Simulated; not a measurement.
Pt: several calculations on one system

Part 1: Scan

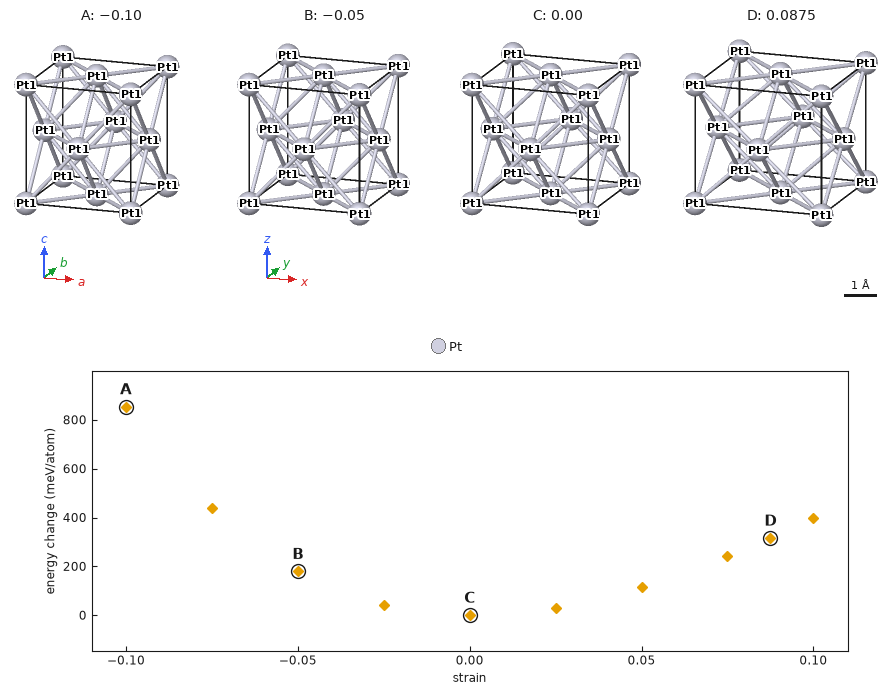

A crystal of Pt (Fm-3m): the cell is strained equally along x and y, with the atoms kept at their fractional coordinates. x, y and z are the Cartesian axes of the input. The lettered frames are marked on the plot. Style: ball-and-stick. Shown: the conventional cell (4 times the calculation's cell), slightly off an axis. Lengths and directions refer to the drawn axes.

These are results of DFT PBEsol, scalar-relativistic, plane waves, PAW, not measurements. Settings: plane-wave cutoff 420 eV; k-point mesh 20 × 20 × 20; occupations gaussian; smearing width 0.15 eV; no spin polarisation. Energies (free energies at the smearing named) are counted from the cell as listed in its source, which wasn't relaxed.

Describe the profile.

Answer. The lowest computed point lies at the strain 0.00 (0 meV/atom). At the ends of the scan the energy is 854 meV/atom (−0.10) and 397 meV/atom (0.10). The distortion takes the space group from Fm-3m to I4/mmm. At the strain −0.10 the cell of the drawing goes a 3.916 → 3.524 Å, b 3.916 → 3.524 Å.

Part 2: Scan

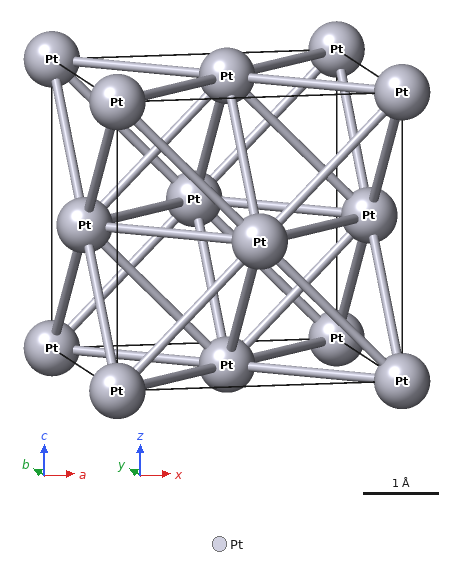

Energy scan for crystalline Pt (Fm-3m), in which the cell is strained equally along x and y and separately along z, with the atoms kept at their fractional coordinates. x, y and z are the Cartesian axes of the input. The picture shows the reference cell. Style: ball-and-stick. Shown: the conventional cell (4 times the calculation's cell), slightly off an axis. Lengths and directions refer to the drawn axes.

The calculation used DFT PBEsol, scalar-relativistic, plane waves, PAW. (plane-wave cutoff 420 eV; k-point mesh 20 × 20 × 20; occupations gaussian; smearing width 0.15 eV; no spin polarisation). Energies (free energies at the smearing named) are counted from the cell as listed in its source, which wasn't relaxed.

```xyz
1
Lattice="0.0000 1.9579 1.9579 1.9579 0.0000 1.9579 1.9579 1.9579 0.0000" Properties=species:S:1:pos:R:3 pbc="T T T"
Pt    0.0000    0.0000    0.0000
```

### Predict the energy profile on a grid with rows −0.030, −0.015, 0.000, 0.015, 0.030 and columns −0.030, −0.015, 0.000, 0.015, 0.030 (strain along x and y; strain along z).

Rows: strain along x and y; columns: strain along z; values in meV/atom.

```csv
,−0.030,−0.015,0.000,0.015,0.030
−0.030,130.5,90.6,61.3,41.6,30.7
−0.015,57.7,31.9,15.4,7.5,7.4
0.000,17.8,4.7,0.0,2.8,12.6
0.015,5.9,4.6,10.6,23.2,42.0
0.030,17.9,27.4,43.2,64.7,91.6
```

In pairs of (strain along x and y; strain along z): the lowest computed point lies at (0.000, 0.000) (0.0 meV/atom), the highest at (−0.030, −0.030) (130.5 meV/atom). The valley is tilted: raising the in-plane strain is made harder by raising the strain along z. Over the ranges scanned the energy rises more along the first axis, the in-plane strain. The pressure runs from −19.7 GPa at (0.030, 0.030) to 34.4 GPa at (−0.030, −0.030).

Part 3: Energy map

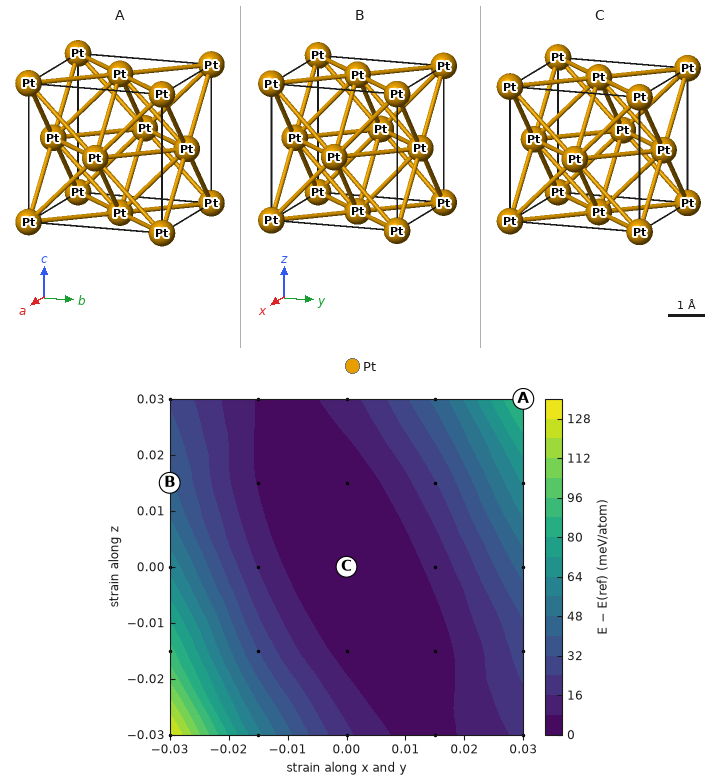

Energy scan for crystalline Pt (Fm-3m), in which the cell is strained equally along x and y and separately along z, with the atoms kept at their fractional coordinates. x, y and z are the Cartesian axes of the input. The map is interpolated between the computed points (dots). The lettered frames are marked on it. Style: ball-and-stick. Shown: the conventional cell (4 times the calculation's cell), slightly off an axis. Lengths and directions refer to the drawn axes.

All numbers below come from DFT PBEsol, scalar-relativistic, plane waves, PAW. Settings: plane-wave cutoff 420 eV; k-point mesh 20 × 20 × 20; occupations gaussian; smearing width 0.15 eV; no spin polarisation. Energies (free energies at the smearing named) are counted from the cell as listed in its source, which wasn't relaxed.

Describe the energy landscape.

Answer. In pairs of (strain along x and y; strain along z): the lowest computed point lies at (0.000, 0.000) (0.0 meV/atom), the highest at (−0.030, −0.030) (130.5 meV/atom). The valley is tilted: raising the in-plane strain is made harder by raising the strain along z. Over the ranges scanned the energy rises more along the first axis, the in-plane strain. The pressure runs from −19.7 GPa at (0.030, 0.030) to 34.4 GPa at (−0.030, −0.030). The frames lie at A (0.030, 0.030): 91.6 meV/atom, B (−0.030, 0.015): 41.6 meV/atom, C (0.000, 0.000): 0.0 meV/atom.

Run times: 34 of the runs behind this (PBEsol single point) took 2.3 to 8.6 s of wall time each (median 5.8 s), on one thread of Arm Neoverse V2 or Intel Xeon Platinum 8259CL (Skylake/Cascade Lake). Launch command: `dft run input.yaml --threads 1 --pin off --max-ram 2560MiB --backend cpu --events-out ev --progress --plain --runs-dir out`. The hosts were shared, so the times are rough. The program was a development build.
